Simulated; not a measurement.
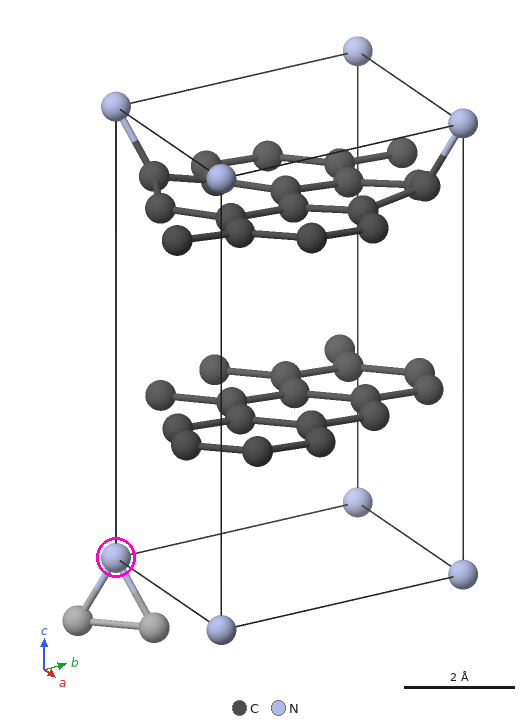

Shown here is a ball-and-stick view of the crystal, taken slightly off an axis. One simulation cell is framed, with atoms on its boundary repeated. The neighbours of the ringed atom that lie outside the box are added in fainter colours.

The composition is C$_{28}$N.

Does the bonding give isolated units, chains, sheets or a framework?

Answer. The contacts within bonding distance build C and C14N layers parallel to (001).

What is the environment of the ringed atom?

Answer. It is the only nitrogen atom in the cell, bonded to two C in a bent arrangement at about 1.5 Å.

The initial geometry was a structure listed in the Materials Project, repeated into a supercell with a point defect put in. Later steps of the study changed the cell or its atoms. It went into a calculation with the program.

A run of the PBE path search behind this (29 atoms in its input) took 10 min on 4 threads of Intel Xeon Platinum 8488C (Sapphire Rapids), with a peak memory of 2.9 GiB. The host was shared, so the time is rough. The program was a development build.
